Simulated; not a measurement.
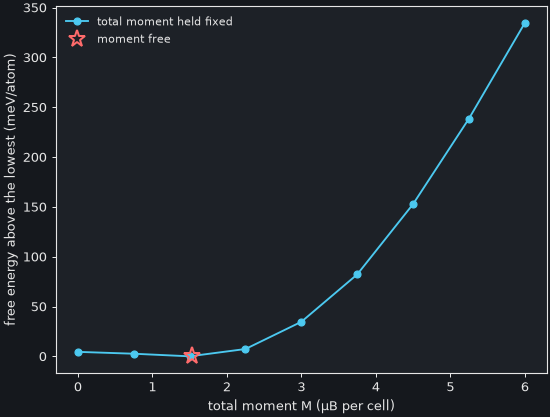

Fixed-spin-moment scan.
- system: YNi₅ (P6/mmm, 6 atoms in the cell)
- method: DFT, PBE, PAW, plane waves, scalar-relativistic; cutoff 420 eV, 6×6×6 k-mesh, Fermi–Dirac smearing of 0.05 eV, collinear spins

Which total moment is preferred in this cell?

Answer. Among the held moments the energy is lowest at M = 1.5 μB. The best free run ends at M = 1.5 μB, at or below every held value. Antiparallel orders weren't tried, and these are the states found from these starts; lower ones may exist.

How far does the point at M = 0 lie above the minimum?

Answer. About 4.5 meV/atom. That run is non-magnetic, so this is the energy of forming the moments, not the difference to an antiparallel order, which the scan doesn't reach.

Cost: 11 timed runs behind this (inputs of 6 atoms) took 5.4 to 18 s of wall time each (median 11 s), on 2 threads (processor not recorded). The program was a development build.
